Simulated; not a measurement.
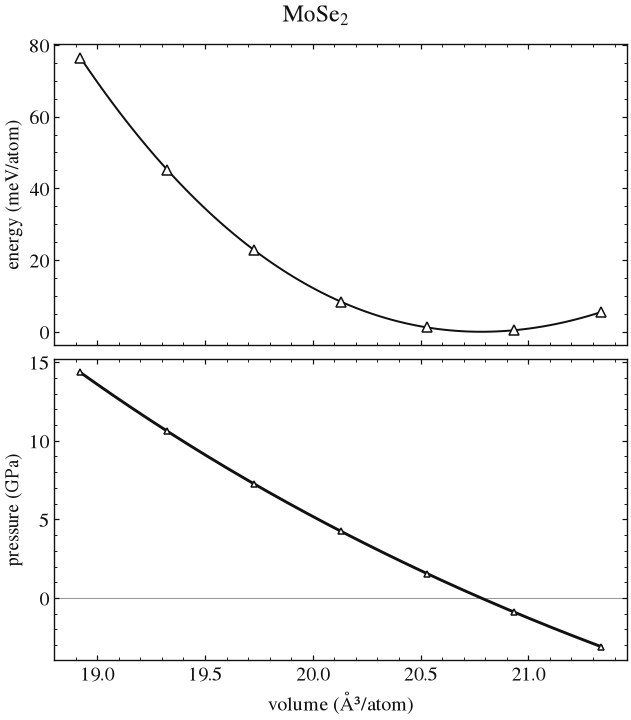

Energy and pressure against volume for MoSe₂, space group P6_3/mmc (No. 194).

A third-order Birch–Murnaghan fit gives V0 = 20.78 Å³/atom, B0 = 124 GPa and B′ = 4.4. The energy is 76.44 meV/atom at volume 18.92 Å³/atom and 5.49 meV/atom at 21.34 Å³/atom; the lowest computed point is at volume 20.93 Å³/atom (0.43 meV/atom). The pressure falls from 14.34 GPa at volume 18.92 Å³/atom to −3.09 GPa at 21.34 Å³/atom, and changes sign near 20.79 Å³/atom.

Calculation: plane-wave DFT, no spin polarisation; energies at scaled volumes of the given cell, shape and fractions fixed, counted from the fit's minimum, third-order Birch-Murnaghan fit. Level: PBE with D3(BJ).

- k mesh: 9×9×2
- occupations: Fermi–Dirac
- smearing width: 0.05 eV
- potentials: built-in PAW
- wave cutoff: 420 eV
- density cutoff: 1680 eV

Cell as given: a = 3.288 Å, b = 3.288 Å, c = 12.900 Å, α = 90.00°, β = 90.00°, γ = 120.00°; 6 atoms.

Limits of the calculation: the atomic fractions, and in a volume scan the shape, are frozen while scaling, which makes layered, chain and framework solids too stiff.

The PBE+D3(BJ) equation of state behind this (6 atoms in its input) took 33 s (wall time) on 2 threads of Arm Neoverse V1. The host was shared, so the time is rough. The program was a development build.
